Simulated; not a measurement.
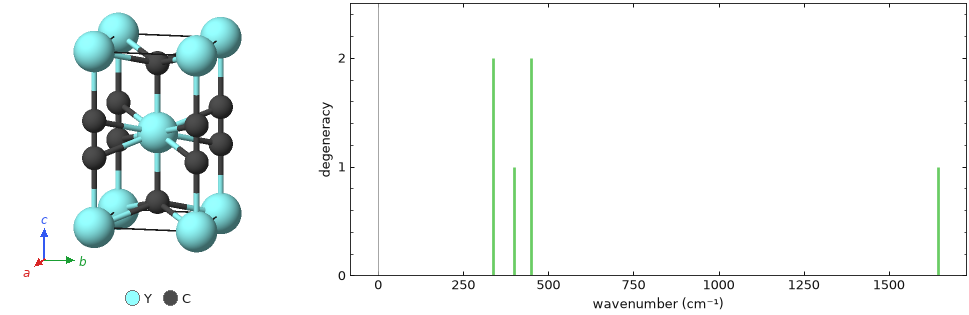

The figure shows the zone-centre optical phonon frequencies (the three acoustic modes are left out) for YC₂, space group I4/mmm (No. 139). The conventional cell is drawn beside the plot.

Structure:
```
Y C
1.0
    -1.81217    1.81217    3.07640
     1.81217   -1.81217    3.07640
     1.81217    1.81217   -3.07640
Y C
1 2
Cartesian
  0.0000 0.0000 0.0000
  0.0000 0.0000 2.4265
  0.0000 0.0000 3.7263
```

Calculation: harmonic phonon frequencies at the zone centre with atoms at rest in the given cell, without the long-range term of polar modes, the three translations left out, imaginary frequencies are negative; plane waves with PAW datasets, Γ-centred k mesh. Level: PBEsol, no spin polarisation.

wave cutoff 420 eV; k mesh 16×16×16; occupations Fermi–Dirac; smearing width 0.15 eV; pressure 0 GPa; phonon method linear response.

Question: Is the structure dynamically stable by these modes?

Answer: No frequency is imaginary, so the structure is stable to these displacements (zone-boundary modes weren't tested here).

Question: What is the highest frequency?

Answer: The highest mode lies at 1644.8 cm⁻¹.

Question: List the optical modes with their degeneracies.

Answer: 338.3 (×2), 398.0, 449.6 (×2), 1644.8 cm⁻¹.

Limits of the calculation: metal sensitive to the k mesh.

Timing: a run of the PBEsol phonon calculation behind this took 2.9 min of wall time on one thread of Arm Neoverse V1, with a peak memory of 1.2 GiB. Command: `dft run input.yaml --threads 1 --pin off --max-ram 3072MiB --backend cpu --events-out ev --progress --plain --runs-dir out`. The host was shared, and the program was a development build.
